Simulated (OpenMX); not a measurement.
**A series of single points on C**

System: C (2 atoms in the cell).
Method: Kohn-Sham DFT of a periodic cell, PBE, OpenMX 2013 PBE set, no spin polarisation (OpenMX 3.8.5).

The 7 runs differ only in the geometry, by an even scaling of the cell at fixed fractional positions. The structure derives from an entry of the Crystallography Open Database.

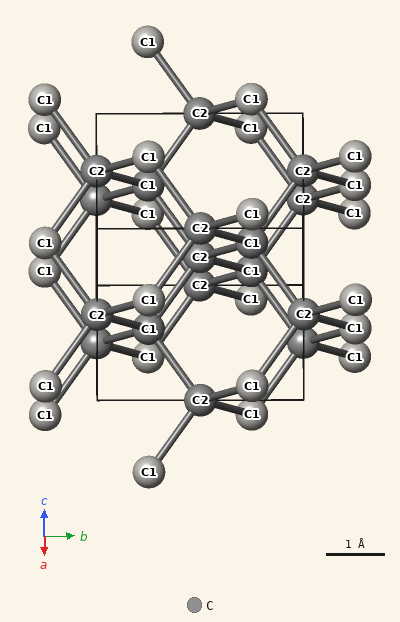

Figure 1. The structure of run 4 (ball-and-stick view of the cell 4 times as large as that of the calculation, set on its symmetry axes, seen at an oblique angle; neighbours outside the cell are drawn fainter; atoms are numbered from 1 in the order of the input).

### Input of run 4
```
System.CurrrentDirectory             ./
System.Name                          C
DATA.PATH                            ./DFT_DATA13
level.of.stdout                      1
level.of.fileout                     0
Species.Number                       1
<Definition.of.Atomic.Species
  C   C6.0-s2p2d1            C_PBE13
Definition.of.Atomic.Species>

Atoms.Number                         2
Atoms.SpeciesAndCoordinates.Unit     FRAC
<Atoms.SpeciesAndCoordinates
    1  C     0.7500000000    0.7500000000    0.7500000000   2.000  2.000
    2  C     0.5000000000    0.5000000000    0.5000000000   2.000  2.000
Atoms.SpeciesAndCoordinates>

Atoms.UnitVectors.Unit               Ang
<Atoms.UnitVectors
     0.0000000000    1.7833700000    1.7833700000
     1.7833700000    0.0000000000    1.7833700000
     1.7833700000    1.7833700000    0.0000000000
Atoms.UnitVectors>

scf.XcType                           GGA-PBE
scf.SpinPolarization                 off
scf.ElectronicTemperature            580.226
scf.energycutoff                     300.0
scf.maxIter                          100
scf.EigenvalueSolver                 band
scf.Kgrid                            13 13 13
scf.Mixing.Type                      rmm-diisk
scf.Init.Mixing.Weight               0.05
scf.Min.Mixing.Weight                0.001
scf.Max.Mixing.Weight                0.3
scf.Mixing.History                   25
scf.Mixing.StartPulay                8
scf.criterion                        1.0e-8
scf.stress.tensor                    on
MD.Type                              nomd
```

Command:
```bash
openmx C.dat -nt 1 > C.std
```

Run 5 has the same physical settings and fractional positions; its lattice vectors (Å) are:
```
   0.000000    1.795181    1.795181
   1.795181    0.000000    1.795181
   1.795181    1.795181    0.000000
```

### Results, with one run withheld

```tsv
run	volume per atom (Å³)	free energy per atom, from the lowest run given (meV)	gap on the mesh (eV)
1	5.332	34.99	4.45
2	5.445	16.04	4.40
3	5.558	4.57	4.35
4	5.672	0.00	4.31
5	5.785	?	?
6	5.899	9.14	4.22
7	6.012	21.75	4.18
```

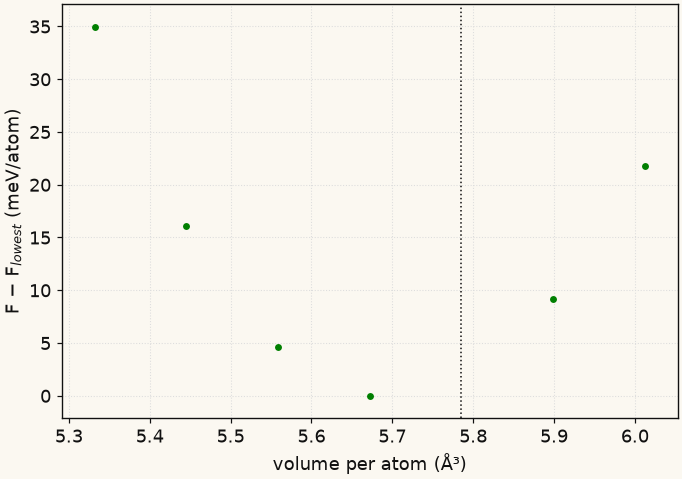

Figure 2. Free energy per atom of the runs given; the dotted line marks run 5.

What should run 5 give?

A cubic polynomial in V^(−2/3) (the Birch–Murnaghan form), fitted to the 6 runs given, misses them by at most 0.02 meV per atom. With x = V^(−2/3) − 0.31544 Å⁻², it reads F = 0.49185 + 678.53 x + 1.7703e+05 x² − 90379 x³ (meV per atom). At run 5 it gives 1.68 meV per atom, and the run itself gives 1.70. The fit has its minimum at 5.696 Å³ per atom, where V d²F/dV² gives 436 GPa: the bulk modulus at this level, since symmetry fixes the shape and the positions. The gap on the mesh goes, without turning, from 4.45 eV in run 1 to 4.18 eV in run 7; run 5 has 4.26 eV. These are gaps of this functional on this mesh, which can miss the band edges; they aren't the measured gap.

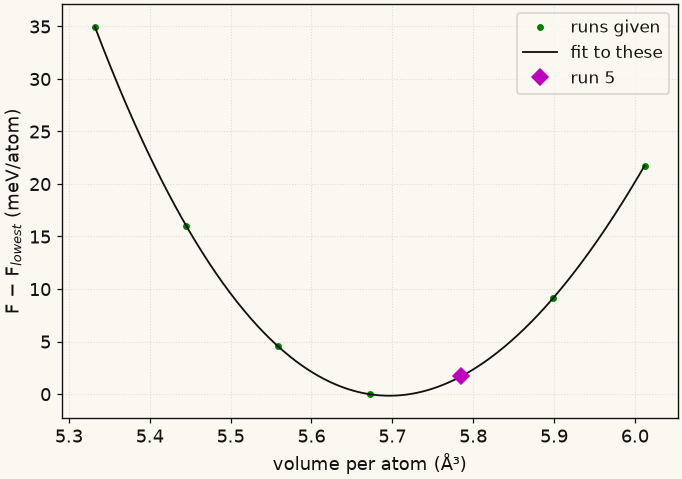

Figure 3. The fit and the withheld run.

### Some lines of the output (run 5)
```
[...]
  Cell_Volume =     78.082020808257 (Bohr^3)
        Total energy (Hartree) at MD = 1
   kloop=0
   kloop=1
   kloop=1098
```

Notes: With a small basis of atomic orbitals these values can differ much from converged plane-wave results.

Cost: 7 timed runs behind this (PBE single point; inputs of 2 atoms) took 97 s to 2.1 min of wall time each (median 1.8 min), on one thread of Intel Xeon 6975P-C (Granite Rapids). The hosts were shared with other jobs.
